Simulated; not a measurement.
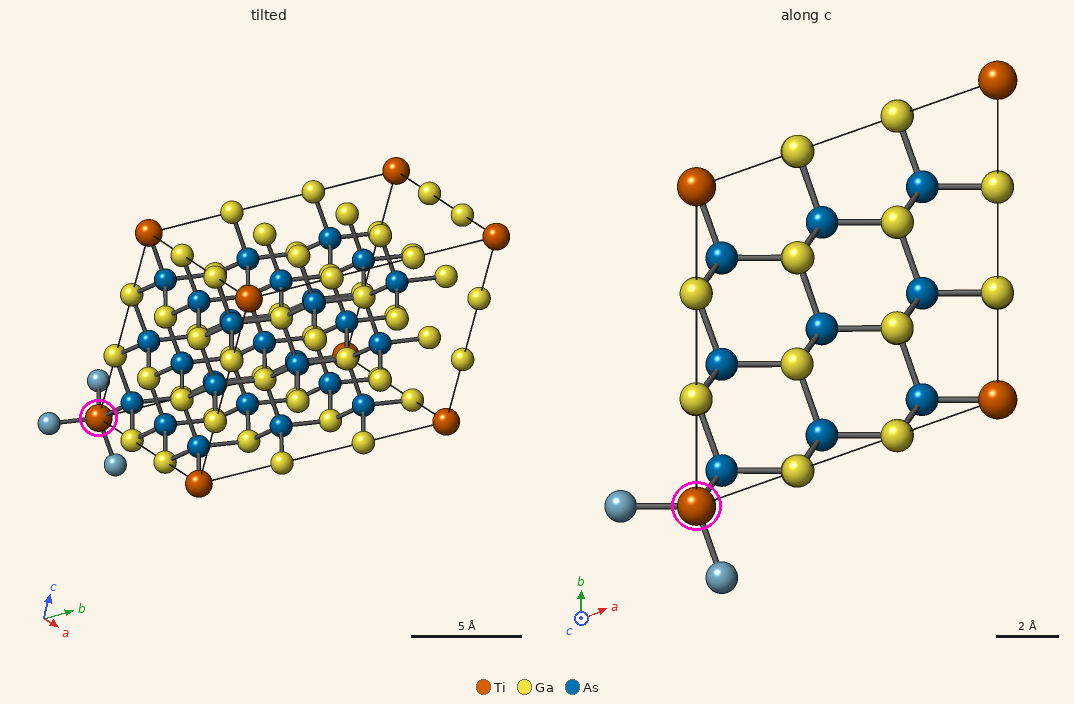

Ball-and-stick representation of a periodic structure, projected slightly off an axis and along the c axis. The parallelepiped is the simulation cell. The neighbours of the ringed atom that lie outside the box are added in fainter colours.

The composition is TiGa$_{26}$As$_{27}$.

Describe the coordination of Ga.

Answer. Each Ga has four As in a tetrahedral arrangement at about 2.4 Å.

Identify the circled atom and its coordination.

Answer. It is the only titanium atom in the cell, bonded to four As in a tetrahedral arrangement at about 2.5 Å.

Describe the connectivity.

Answer. The bonds build a three-dimensional framework.

The initial geometry was a structure as deposited in the Crystallography Open Database, repeated into a supercell with a point defect put in. The atoms were relaxed in a fixed cell with the program, DFT, PBE, plane-wave PAW, scalar-relativistic.

A run of the calculation behind this (54 atoms in its input) took 3.4 min (wall time) on 4 threads of Arm Neoverse V1, with a peak memory of 5.9 GiB. The host was shared, and the program was a development build.
